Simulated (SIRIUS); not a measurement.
# Energy of BeTe along an even scaling of the cell

System: BeTe (F-43m, 2 atoms in the cell).
Method: Kohn-Sham DFT of a periodic cell, PBE, dojo-sr-pbe-0.4.1-standard, no spin polarisation (SIRIUS 7.12.0).

The 7 runs differ only in the geometry, by an even scaling of the cell at fixed fractional positions. The structure derives from an entry of the Crystallography Open Database.

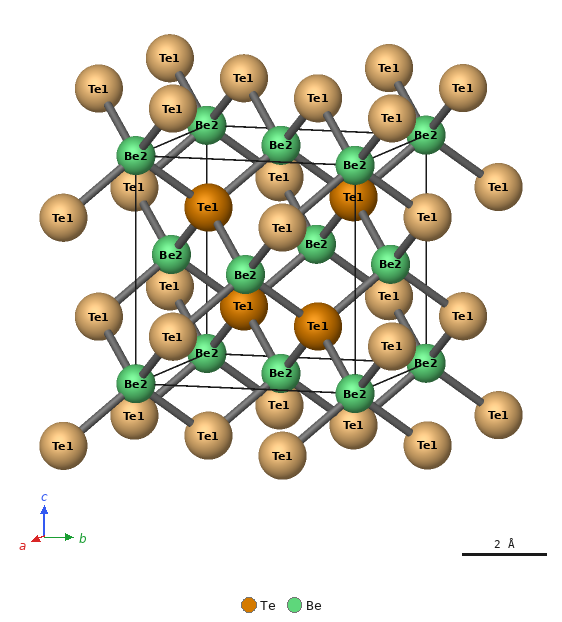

Figure 1. The structure of run 4 (ball-and-stick view of the cell 4 times as large as that of the calculation, set on its symmetry axes, seen slightly off an axis; neighbours outside the cell are drawn fainter; atoms are numbered from 1 in the order of the input).

**Input of run 4**
```
{
  "control": {
    "processing_unit": "cpu",
    "verbosity": 2,
    "num_bands_to_print": 17,
    "print_forces": true,
    "print_stress": true
  },
  "parameters": {
    "electronic_structure_method": "pseudopotential",
    "xc_functionals": ["XC_GGA_X_PBE", "XC_GGA_C_PBE"],
    "gk_cutoff": 9.4,
    "pw_cutoff": 18.8,
    "ngridk": [8, 8, 8],
    "shiftk": [0, 0, 0],
    "smearing": "fermi_dirac",
    "smearing_width": 0.0018374661,
    "num_bands": 17,
    "num_mag_dims": 0,
    "num_dft_iter": 100,
    "energy_tol": 1e-08,
    "density_tol": 1e-06
  },
  "iterative_solver": {
    "type": "davidson",
    "min_tolerance": 1e-10
  },
  "mixer": {
    "type": "anderson",
    "beta": 0.7,
    "max_history": 8
  },
  "settings": {
    "tol_ne": 1e-10
  },
  "unit_cell": {
    "lattice_vectors": [
      [0.0, 5.234541365213, 5.234541365213],
      [5.234541365213, 0.0, 5.234541365213],
      [5.234541365213, 5.234541365213, 0.0]
    ],
    "atom_coordinate_units": "lattice",
    "atom_types": ["Te", "Be"],
    "atom_files": {
      "Be": "Be.json",
      "Te": "Te.json"
    },
    "atoms": {
      "Te": [
        [0.75, 0.75, 0.75]
      ],
      "Be": [
        [0.0, 0.0, 0.0]
      ]
    }
  }
}
```

Command:
```bash
upf_to_json Be.upf
upf_to_json Te.upf
OMP_NUM_THREADS=1 sirius.scf --input=sirius.json --output=out.json --task=0
```

Lattice vectors (Å) and fractional positions of run 4:
```
   0.000000    2.770000    2.770000
   2.770000    0.000000    2.770000
   2.770000    2.770000    0.000000
Te  0.750000  0.750000  0.750000
Be  0.000000  0.000000  0.000000
```

Run 2 differs from it as follows:
```diff
-      [0.0, 5.234541365213, 5.234541365213],
-      [5.234541365213, 0.0, 5.234541365213],
-      [5.234541365213, 5.234541365213, 0.0]
+      [0.0, 5.163795647468, 5.163795647468],
+      [5.163795647468, 0.0, 5.163795647468],
+      [5.163795647468, 5.163795647468, 0.0]
```

**Results, with one run withheld**

```csv
run,volume per atom (Å³),"free energy per atom, from the lowest run given (meV)",pressure (GPa),gap on the mesh (eV)
1,19.979,74.56,9.60,1.70
2,20.404,?,?,?
3,20.829,33.37,6.01,1.81
4,21.254,19.48,4.46,1.87
5,21.679,9.52,3.05,1.92
6,22.104,3.13,1.76,1.96
7,22.529,0.00,0.59,2.01
```

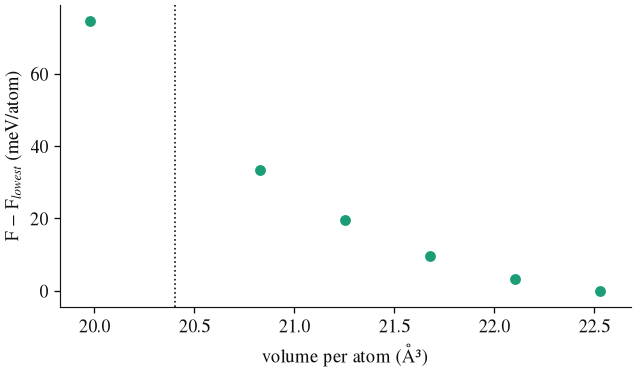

Figure 2. Free energy per atom of the runs given; the dotted line marks run 2.

Estimate the energy of run 2 from the others.

A cubic polynomial in V^(−2/3) (the Birch–Murnaghan form), fitted to the 6 runs given, misses them by under 0.01 meV per atom. With x = V^(−2/3) − 0.12986 Å⁻², it reads F = 16.409 + 6280.4 x + 5.8499e+05 x² − 30583 x³ (meV per atom). At run 2 it gives 51.59 meV per atom, and the run itself gives 51.59. The slope of the fit gives a pressure −dF/dV of 7.73 GPa there, and the run prints 7.72 GPa. The fit has no minimum inside this range. The gap on the mesh goes, without turning, from 1.70 eV in run 1 to 2.01 eV in run 7; run 2 has 1.76 eV. These are gaps of this functional on this mesh, which can miss the band edges; they aren't the measured gap.

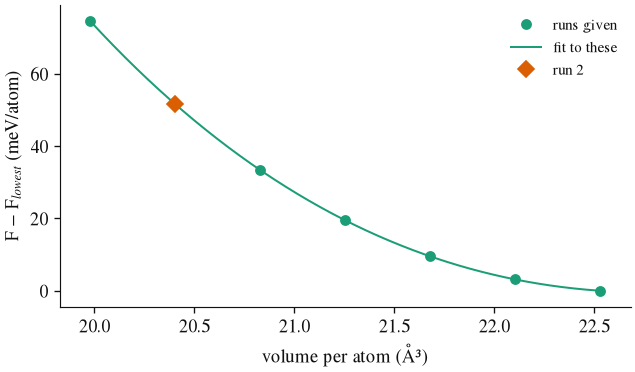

Figure 3. The fit and the withheld run.

**Some lines of the output (run 2)**
```
[...]
[find] Total energy                   :    -118.83654265 (Ha),    -237.67308529 (Ry)
[find] Free energy (E-TS)             :    -118.83654265 (Ha),    -237.67308529 (Ry)
[find] band gap (eV)                  :       1.75513890
[find] Efermi                         :       0.36447375
[find] Total energy                   :    -118.83654266 (Ha),    -237.67308531 (Ry)
[find] Free energy (E-TS)             :    -118.83654266 (Ha),    -237.67308531 (Ry)
[find] band gap (eV)                  :       1.75524761
[find] Efermi                         :       0.36447589
[find] Total energy                   :    -118.83654266 (Ha),    -237.67308532 (Ry)
[find] Free energy (E-TS)             :    -118.83654266 (Ha),    -237.67308532 (Ry)
[find] band gap (eV)                  :       1.75521263
[find] Efermi                         :       0.36447554
[find] band gap (eV)                  :       1.75521572
[find] Efermi                         :       0.36447421
```

Cost: 7 timed runs behind this (PBE single point; inputs of 2 atoms) took 19 to 20 s of wall time each (median 19 s), on one thread of Intel Xeon 6975P-C (Granite Rapids). The hosts were shared with other jobs.
